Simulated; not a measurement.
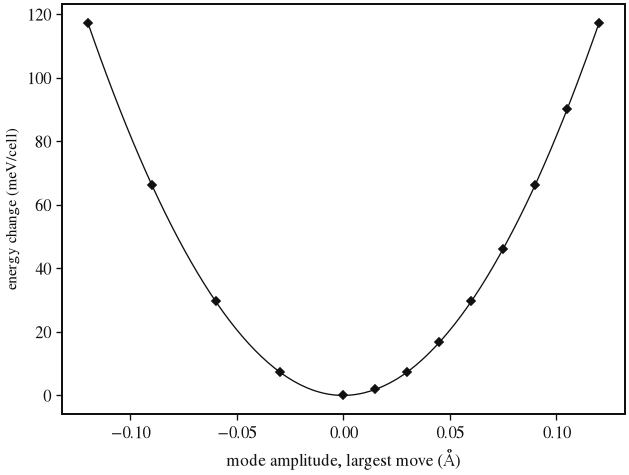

The picture above shows the energy change against mode amplitude for GaN, space group F-43m (No. 216).

Starting cell:
```
CELL_PARAMETERS angstrom
0.00000 2.27424 2.27424
2.27424 0.00000 2.27424
2.27424 2.27424 0.00000
ATOMIC_POSITIONS crystal
Ga 0.00000 0.00000 0.00000
N 0.75000 0.75000 0.75000
```

Displacement pattern for amplitude 1 (x, y, z for each atom, in the order of the cell):
| atom | x | y | z |
| --- | --- | --- | --- |
| Ga1 | 0.00 | −0.20 | 0.00 |
| N2 | 0.00 | 1.00 | 0.00 |

How it was computed, with an electronic-structure code: a normal mode of the cell frozen into a crystal at growing amplitude, by plane-wave density functional theory with PAW datasets, free energies less that of the undisturbed cell, pressure positive in compression; scalar-relativistic. Level: PBE, no spin polarisation.

- wave cutoff: 420 eV
- k mesh: 10×10×10
- occupations: Gaussian
- smearing width: 0.05 eV
- k shift: (0, 0, 0) (mesh steps)
- start: relaxed

The points at mode amplitude −0.09, −0.03, 0.06 and 0.12 follow from computed ones by symmetry.

From this curve and the settings, what does the calculation give for the force along the mode, pressure and gap on the k mesh at the same points?

The force along the mode falls from 1.93 eV/Å at mode amplitude −0.120 Å to −1.93 eV/Å at 0.120 Å, and changes sign near 0.000 Å. The pressure goes from 1.878 GPa at mode amplitude −0.120 Å to 1.878 GPa at 0.120 Å, not monotonically, with a low of 0.004 GPa at 0.000 Å. The gap on the k mesh stays open and runs from 1.327 eV at mode amplitude −0.120 Å to 1.327 eV at 0.120 Å, with its largest value, 1.541 eV, at 0.000 Å.

| mode amplitude, largest move (Å) | force along the mode (eV/Å) | pressure (GPa) | gap on the k mesh (eV) |
| --- | --- | --- | --- |
| −0.120 | 1.93 | 1.878 | 1.327 |
| −0.090 | 1.46 | 1.064 | 1.367 |
| −0.060 | 0.98 | 0.477 | 1.416 |
| −0.030 | 0.49 | 0.123 | 1.474 |
| 0.000 | 0.00 | 0.004 | 1.541 |
| 0.015 | −0.25 | 0.034 | 1.506 |
| 0.030 | −0.49 | 0.123 | 1.474 |
| 0.045 | −0.74 | 0.270 | 1.444 |
| 0.060 | −0.98 | 0.477 | 1.416 |
| 0.075 | −1.23 | 0.742 | 1.390 |
| 0.090 | −1.46 | 1.064 | 1.367 |
| 0.105 | −1.70 | 1.443 | 1.346 |
| 0.120 | −1.93 | 1.878 | 1.327 |

Cost: 9 of the runs behind this (PBE single point; inputs of 2 atoms) took 0.84 to 3.3 s of wall time each (median 2.4 s), on 1 to 2 threads of Arm Neoverse V2 or Intel Xeon 6975P-C (Granite Rapids). Launch command of the longest: `dft run input.yaml --threads 2 --pin off --max-ram 5120MiB --backend cpu --events-out ev --progress --plain --runs-dir out`. The hosts were shared, and the program was a development build.
